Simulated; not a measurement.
Li₃ClO and related structures: several calculations on one system

Part 1: Relaxation

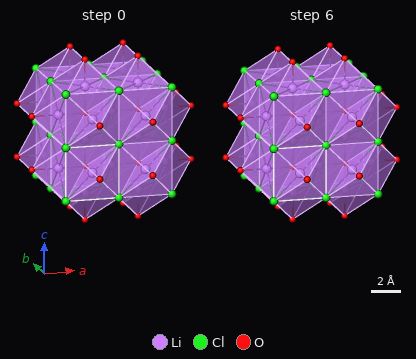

The structure of a crystal of Li3ClO (set up in Pm-3m) before (left) and after (right) a relaxation, at one scale.

A polyhedral model of the cell of the calculation, repeated 2 × 2 × 2 with one cell outlined, seen slightly off an axis.

All numbers below come from an electronic-structure code, DFT PBEsol, scalar-relativistic, plane waves, PAW. Settings: plane-wave cutoff 420 eV; k-point mesh 6 × 6 × 6; occupations gaussian; smearing width 0.02 eV; no spin polarisation; cell and atoms relaxed; force threshold 0.005 eV/Å; at most 80 steps.

> Describe what moved and what it gained.

The energy falls by 5.4 meV per atom in 4 accepted moves (6 points after the start). All forces vanish by symmetry, so only the cell relaxes. The pressure goes from −2.67 to 0.00 GPa. At 2 points the geometry stayed and the basis and grid were re-selected for the new cell (energy shift of 0.6 meV per atom at most each time). The atoms keep their places relative to the cell (all moves are under 0.005 Å). The drawn cell changes as follows: a = b = c 3.908 → 3.840 Å (−1.8 %); the volume changes by −5.2 %. Among the contacts that change: Cl–Li 2.764 → 2.715 Å, Li–O 1.954 → 1.920 Å. The space group stays Pm-3m (No. 221).

Part 2: Relaxation

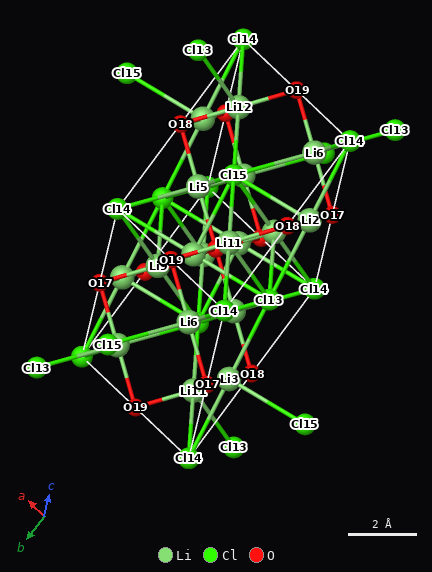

A defect cell of composition Li₁₂Cl₃O₄ (cell charge +1), before the relaxation. The picture is a ball-and-stick view of the cell of the calculation, seen from a free direction.

Case: Cl vacancy, atoms relaxed.

These are results of DFT PBEsol, scalar-relativistic, plane waves, PAW, not measurements.

Input
```yaml
crystal:
  lattice:
    - [-3.8395493761, 3.8395493761, 3.8395493761]
    - [3.8395493761, -3.8395493761, 3.8395493761]
    - [3.8395493761, 3.8395493761, -3.8395493761]
  atoms:
    - { symbol: Li, position: [0.5, 0.75, 0.75] }
    - { symbol: Li, position: [0.0, 0.25, 0.75] }
    - { symbol: Li, position: [0.0, 0.75, 0.25] }
    - { symbol: Li, position: [0.5, 0.25, 0.25] }
    - { symbol: Li, position: [0.75, 0.5, 0.75] }
    - { symbol: Li, position: [0.25, 0.0, 0.75] }
    - { symbol: Li, position: [0.25, 0.5, 0.25] }
    - { symbol: Li, position: [0.75, 0.0, 0.25] }
    - { symbol: Li, position: [0.75, 0.75, 0.5] }
    - { symbol: Li, position: [0.25, 0.25, 0.5] }
    - { symbol: Li, position: [0.25, 0.75, 0.0] }
    - { symbol: Li, position: [0.75, 0.25, 0.0] }
    - { symbol: Cl, position: [0.0, 0.5, 0.5] }
    - { symbol: Cl, position: [0.0, 0.0, 0.0] }
    - { symbol: Cl, position: [0.5, 0.5, 0.0] }
    - { symbol: O, position: [0.5, 0.5, 0.5] }
    - { symbol: O, position: [0.0, 0.0, 0.5] }
    - { symbol: O, position: [0.0, 0.5, 0.0] }
    - { symbol: O, position: [0.5, 0.0, 0.0] }
total_charge: 1
basis:
  ecutwfc: 420
kpoints:
  mp_grid: { grid: [4, 4, 4] }
hamiltonian:
  xc: pbesol
scf:
  occupations: { method: gaussian, width: 0.05 }
output:
  forces: true
  stress: true
  eigenvalues: true
  write_density: true
  write_potential: true
  elf: true
  volumetric_format: npy
relax:
  adjacent_minimum: "off"
  f_tol: 0.02
  max_steps: 50
```

Command:
```bash
dft run input.yaml --threads 4 --pin off --max-ram 9216MiB --backend cpu --events-out ev --progress --plain --runs-dir out
```

**Where does the relaxation end?**

The largest moves, 0.11 Å, are those of 12 atoms (Li1, Li2, Li3, Li4 and others). Li7 goes along [−1 −2 −1]. Cl and O stay in place. The cell stays as it was. Among the contacts that change: Li10–Cl13 2.715 → 2.608 Å. Among the angles between lasting bonds that change: O17–Li3–O18 180.0° → 173.6°, Cl13–Li3–Cl14 180.0° → 175.5°, Li2–O17–Li6 90.0° → 85.6°. After 2 accepted moves (3 points after the start) the energy has fallen by 0.387 eV per cell of the calculation. Largest force component: 0.44 eV/Å at the start, 0.014 eV/Å at the end. 1 step only repeated the SCF at the same geometry. The run took 8.3 s on 4 threads of Arm Neoverse V2, with other jobs on the host, peak memory 0.7 GiB.

History of the run:

```json
{"step": "0", "E − E(0), meV/atom": "0.00", "largest force component, eV/Å": "0.4439", "note": ""}
{"step": "1", "E − E(0), meV/atom": "-18.46", "largest force component, eV/Å": "0.1326", "note": ""}
{"step": "2", "E − E(0), meV/atom": "-20.36", "largest force component, eV/Å": "0.0141", "note": ""}
{"step": "3", "E − E(0), meV/atom": "-20.36", "largest force component, eV/Å": "0.0141", "note": "same geometry, SCF repeated"}
```

The end point in the same view:

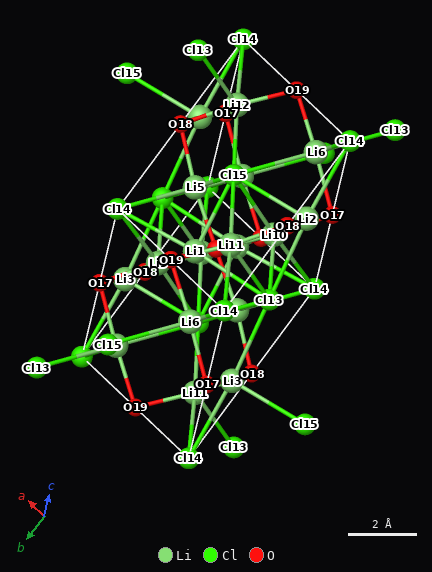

Limits of the set-up: the periodic images lie only 6.7 Å apart, so the values are limited by the cell's size; the cell is charged, on a uniform background, and energies carry no finite-size correction.

Part 3: Path

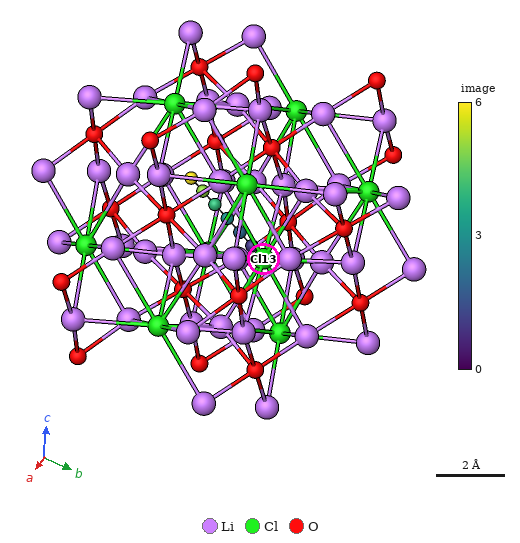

A nudged-elastic-band calculation for a defect cell of composition Li₁₂Cl₃O₄ (cell charge +1) with a Cl vacancy (19 atoms in the cell). Images are numbered from 0 (start) to 6 (end). The start is drawn whole; smaller spheres mark the moving atoms (Cl) in the later images, joined by lines and coloured by the number of the image. Style: ball-and-stick. Shown: the atoms within 6.1 Å of the middle of the path, slightly off an axis. The moving atom is ringed, with any periodic copies. Bonds to atoms that aren't drawn are left out.

These are results of DFT PBEsol, scalar-relativistic, plane waves, PAW, not measurements.

The input:
```yaml
crystal:
  lattice:
    - [-3.8395493761, 3.8395493761, 3.8395493761]
    - [3.8395493761, -3.8395493761, 3.8395493761]
    - [3.8395493761, 3.8395493761, -3.8395493761]
  atoms:
    - { symbol: Li, position: [0.5, 0.7401085786, 0.7598914214] }
    - { symbol: Li, position: [0.0197828427, 0.2598914214, 0.7598914214] }
    - { symbol: Li, position: [-0.0197828427, 0.7401085786, 0.2401085786] }
    - { symbol: Li, position: [0.5, 0.2598914214, 0.2401085786] }
    - { symbol: Li, position: [0.7598914214, 0.5197828427, 0.7598914214] }
    - { symbol: Li, position: [0.2401085786, 0.0, 0.7598914214] }
    - { symbol: Li, position: [0.2401085786, 0.4802171573, 0.2401085786] }
    - { symbol: Li, position: [0.7598914214, 0.0, 0.2401085786] }
    - { symbol: Li, position: [0.7598914214, 0.7401085786, 0.5] }
    - { symbol: Li, position: [0.2401085786, 0.2598914214, 0.5] }
    - { symbol: Li, position: [0.2401085786, 0.7401085786, -0.0197828427] }
    - { symbol: Li, position: [0.7598914214, 0.2598914214, 0.0197828427] }
    - { symbol: Cl, position: [0.0, 0.5, 0.5] }
    - { symbol: Cl, position: [0.0, 0.0, 0.0] }
    - { symbol: Cl, position: [0.5, 0.5, 0.0] }
    - { symbol: O, position: [0.5, 0.5, 0.5] }
    - { symbol: O, position: [0.0, 0.0, 0.5] }
    - { symbol: O, position: [0.0, 0.5, 0.0] }
    - { symbol: O, position: [0.5, 0.0, 0.0] }
total_charge: 1
basis:
  ecutwfc: 420
kpoints:
  mp_grid: { grid: [4, 4, 4] }
hamiltonian:
  xc: pbesol
scf:
  occupations: { method: gaussian, width: 0.05 }
output:
  forces: true
neb:
  images: 5
  f_tol: 0.05
  max_iterations: 5
  order_check: false
  final_atoms:
    - { symbol: Li, position: [0.5197829004, 0.7598914502, 0.7598914502] }
    - { symbol: Li, position: [0.0, 0.2401085498, 0.7598914502] }
    - { symbol: Li, position: [0.0, 0.7598914502, 0.2401085498] }
    - { symbol: Li, position: [0.4802170996, 0.2401085498, 0.2401085498] }
    - { symbol: Li, position: [0.7401085498, 0.5, 0.7598914502] }
    - { symbol: Li, position: [0.2598914502, 0.0197829004, 0.7598914502] }
    - { symbol: Li, position: [0.2598914502, 0.5, 0.2401085498] }
    - { symbol: Li, position: [0.7401085498, -0.0197829004, 0.2401085498] }
    - { symbol: Li, position: [0.7401085498, 0.7598914502, 0.5] }
    - { symbol: Li, position: [0.2598914502, 0.2401085498, 0.5] }
    - { symbol: Li, position: [0.2598914502, 0.7598914502, 0.0197829004] }
    - { symbol: Li, position: [0.7401085498, 0.2401085498, -0.0197829004] }
    - { symbol: Cl, position: [-0.5, 0.0, 0.5] }
    - { symbol: Cl, position: [0.0, 0.0, 0.0] }
    - { symbol: Cl, position: [0.5, 0.5, 0.0] }
    - { symbol: O, position: [0.5, 0.5, 0.5] }
    - { symbol: O, position: [0.0, 0.0, 0.5] }
    - { symbol: O, position: [0.0, 0.5, 0.0] }
    - { symbol: O, position: [0.5, 0.0, 0.0] }
```

Command:
```bash
dft run input.yaml --threads 4 --pin off --max-ram 9216MiB --backend cpu --events-out ev --progress --plain --runs-dir out
```

> What moves, how far, and at what cost in energy?

It is a vacancy jump: a nearby atom moves into the empty site and leaves its own site empty. A Cl atom travels furthest, 3.84 Å from end to end, along [−1 −1 0], on a straight line. At the highest image its nearest neighbour (Li) is 2.17 Å away, against 2.61 Å at the start, and the surrounding atoms stand up to 0.20 Å off the mean of their end positions. The barrier is about 1.65 eV in both directions, with image 3 at the top; the ends have the same energy. The band converged in 4 iterations. The largest component of the band force went from 1.3 to 0.048 eV/Å. The climbing image converged on the top of the path. Its curvatures weren't checked.

Limits of the set-up: the periodic images lie only 6.7 Å apart, so the values are limited by the cell's size; the cell is charged, on a uniform background, and energies carry no finite-size correction.
